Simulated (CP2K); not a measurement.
# Energy of Y along an even scaling of the cell

System: Y (1 atom in the cell).
Method: Kohn-Sham DFT of a periodic cell, PBE with D4, GTH-PBE with UZH-TZVP basis, no spin polarisation (CP2K 2026.2).

The 6 runs differ only in the geometry, by an even scaling of the cell at fixed fractional positions. The structure derives from a Materials Project entry.

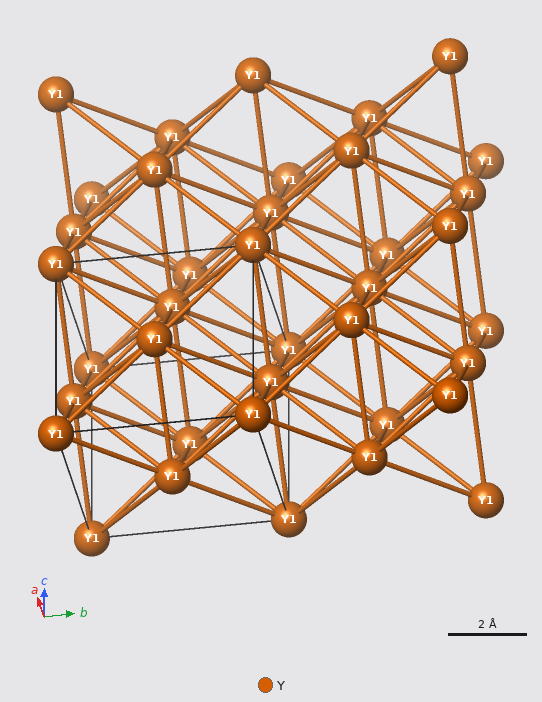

Figure 1. The structure of run 4 (ball-and-stick view of the cell 4 times as large as that of the calculation, set on its symmetry axes, repeated 1 × 2 × 2, seen at an oblique angle; atoms are numbered from 1 in the order of the input).

### Input of run 4
```
&GLOBAL
  PROJECT y_eos
  RUN_TYPE ENERGY_FORCE
  PRINT_LEVEL LOW
&END GLOBAL
&FORCE_EVAL
  METHOD QS
  STRESS_TENSOR ANALYTICAL
  &DFT
    BASIS_SET_FILE_NAME BASIS_MOLOPT_UZH
    POTENTIAL_FILE_NAME POTENTIAL_UZH
    WFN_RESTART_FILE_NAME previous-RESTART.kp
    &MGRID
      CUTOFF 450
      REL_CUTOFF 60
      NGRIDS 5
    &END MGRID
    &QS
      METHOD GPW
      EPS_DEFAULT 1.0E-10
    &END QS
    &KPOINTS
      SCHEME MONKHORST-PACK 9 9 9
      GAMMA_CENTERED T
      SYMMETRY T
      SYMMETRY_BACKEND SPGLIB
    &END KPOINTS
    &SCF
      SCF_GUESS RESTART
      EPS_SCF 1.0E-6
      MAX_SCF 100
      ADDED_MOS 11
      CHOLESKY OFF
      EPS_EIGVAL 1.0E-7
      &DIAGONALIZATION ON
        ALGORITHM STANDARD
      &END DIAGONALIZATION
      &MIXING ON
        METHOD BROYDEN_MIXING
        ALPHA 0.4
        BETA 1.5
        NBUFFER 8
      &END MIXING
      &SMEAR ON
        METHOD METHFESSEL_PAXTON
        SIGMA [eV] 0.2
      &END SMEAR
    &END SCF
    &XC
      &XC_FUNCTIONAL PBE
      &END XC_FUNCTIONAL
      &VDW_POTENTIAL
        POTENTIAL_TYPE PAIR_POTENTIAL
        &PAIR_POTENTIAL
          TYPE DFTD4
          REFERENCE_FUNCTIONAL PBE
          D4_CUTOFF 20
        &END PAIR_POTENTIAL
      &END VDW_POTENTIAL
    &END XC
    &PRINT
      &KPOINTS ON
      &END KPOINTS
      &MULLIKEN ON
      &END MULLIKEN
      &MO ON
        ENERGIES T
        OCCUPATION_NUMBERS T
        &EACH
          QS_SCF 0
        &END EACH
        ADD_LAST NUMERIC
      &END MO
    &END PRINT
  &END DFT
  &SUBSYS
    &CELL
      A 3.6329621284 0.0000000000 0.0000000000
      B 1.8164810642 3.1462374942 0.0000000000
      C 1.8164810642 1.0487458314 2.9663011565
      PERIODIC XYZ
    &END CELL
    &COORD
      SCALED
      Y   0.0000000000 0.0000000000 0.0000000000
    &END COORD
    &KIND Y
      BASIS_SET TZVP-MOLOPT-PBE-GTH-q11
      POTENTIAL GTH-PBE-q11
    &END KIND
    &PRINT
      &ATOMIC_COORDINATES ON
      &END ATOMIC_COORDINATES
      &CELL ON
      &END CELL
    &END PRINT
  &END SUBSYS
  &PRINT
    &FORCES ON
    &END FORCES
    &STRESS_TENSOR ON
    &END STRESS_TENSOR
  &END PRINT
&END FORCE_EVAL
```

Command:
```bash
OMP_NUM_THREADS=1 cp2k.psmp -i y_eos.inp -o y_eos.out
```

Lattice vectors (Å) and fractional positions of run 4:
```
   3.632962    0.000000    0.000000
   1.816481    3.146237    0.000000
   1.816481    1.048746    2.966301
Y   0.000000  0.000000  0.000000
```

Run 2 differs from it as follows:
```diff
-      A 3.6329621284 0.0000000000 0.0000000000
-      B 1.8164810642 3.1462374942 0.0000000000
-      C 1.8164810642 1.0487458314 2.9663011565
+      A 3.5602833044 0.0000000000 0.0000000000
+      B 1.7801416522 3.0832957862 0.0000000000
+      C 1.7801416522 1.0277652621 2.9069591452
```

### Results, with one run withheld

```csv
run,volume per atom (Å³),"free energy per atom, from the lowest run given (meV)",pressure (GPa)
1,31.246,0.00,0.38
2,31.911,?,?
3,32.576,3.88,−1.27
4,33.905,20.38,−2.66
5,34.570,32.72,−3.27
6,35.235,47.47,−3.83
```

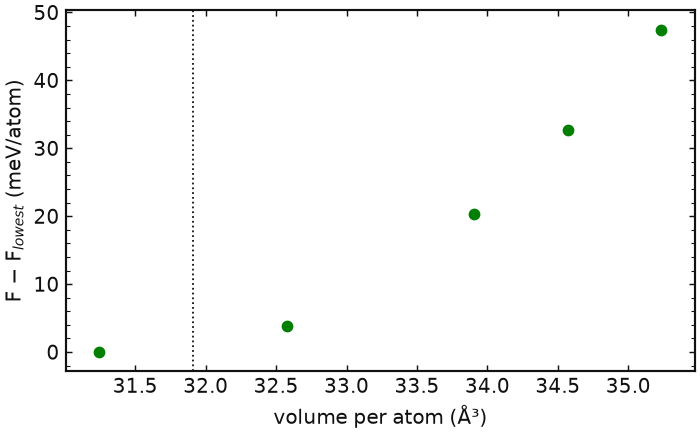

Figure 2. Free energy per atom of the runs given; the dotted line marks run 2.

Estimate the energy of run 2 from the others.

A cubic polynomial in V^(−2/3) (the Birch–Murnaghan form), fitted to the 5 runs given, misses them by under 0.01 meV per atom. With x = V^(−2/3) − 0.09632 Å⁻², it reads F = 13.478 − 7211.1 x + 9.5356e+05 x² − 3.4798e+06 x³ (meV per atom). At run 2 it gives 0.22 meV per atom, and the run itself gives 0.23. The slope of the fit gives a pressure −dF/dV of −0.48 GPa there, and the run prints −0.48 GPa. The fit has its minimum at 31.536 Å³ per atom, where V d²F/dV² gives 41.4 GPa: the bulk modulus at this level, since symmetry fixes the shape and the positions.

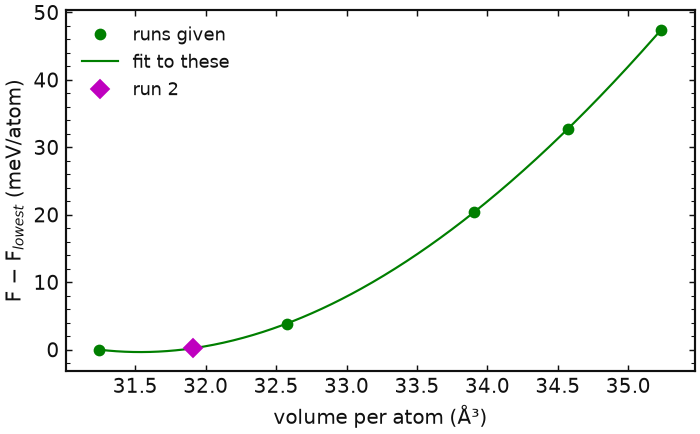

Figure 3. The fit and the withheld run.

### Some lines of the output (run 2)
```
[...]
 CELL| Volume [angstrom^3]:                                            31.910872
 CELL_REF| Volume [angstrom^3]:                                        31.910872
  Step     Update method      Time    Convergence         Total energy    Change
  Smearing free energy correction:                             -0.00002699616192
  Fermi energy:                                                 0.29628370882920
  Total energy:                                               -38.19129515547399
 MO| E(Fermi):            0.296284 a.u.          8.062290 eV
```

Timing: 6 timed runs behind this (PBE+D4 single point) took 43 to 49 s of wall time each (median 47 s), on one thread of Arm Neoverse V2. The hosts were shared, so the times are rough.
